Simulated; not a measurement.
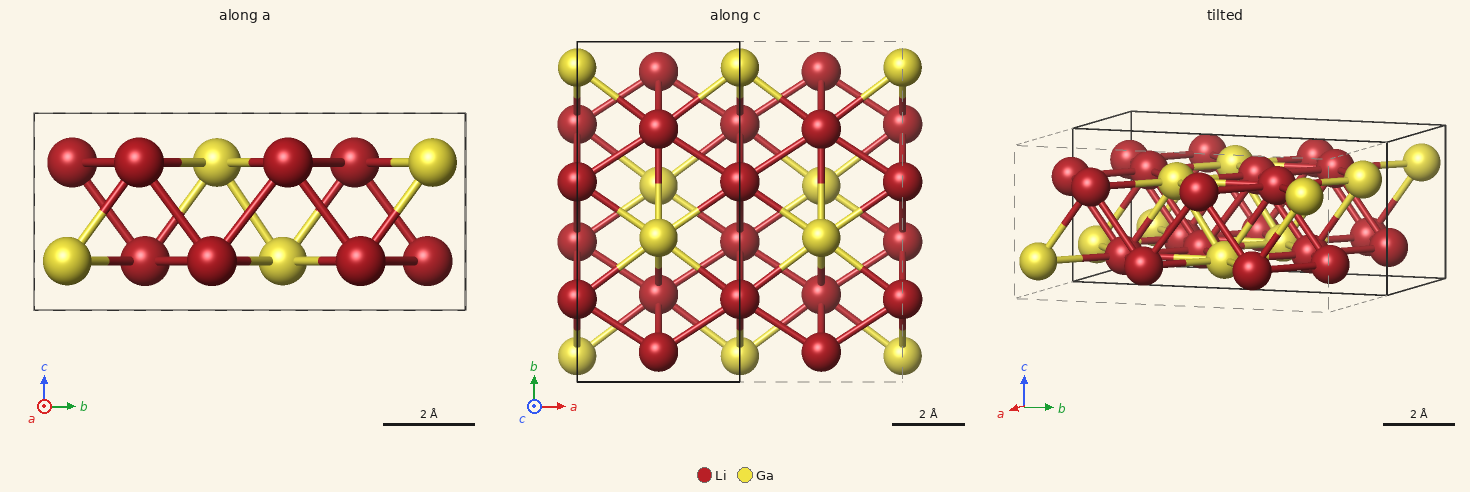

An orthographic ball-and-stick view of the structure, along the a axis, along the c axis and slightly off an axis. The solid frame is a single conventional unit cell within a 2×1×1 block. Cell: a = 4.562 Å, b = 9.542 Å, c = 4.364 Å, α = 90.00°, β = 90.00°, γ = 90.00°.

- The solid is Li₂Ga.
- Its lattice is base-centred orthorhombic, its space group Cmcm (No. 63).
- In the cell are 8 Li, 4 Ga, which makes 4 formula units.
- Within bonding distance, the neighbour counts come to Li 8 to 9 (mean 8.5) and Ga 9.

The structure was taken from a structure as deposited in the Crystallography Open Database. Earlier steps of the study may have refined or changed the cell and positions. The program was used for an electronic-structure calculation on it.

Time and hardware: the PBE single point behind this (6 atoms in its input) took 3.2 s on one thread of Arm Neoverse V2, with a peak memory of 0.34 GiB. The host was shared with other jobs. The program was a development build.
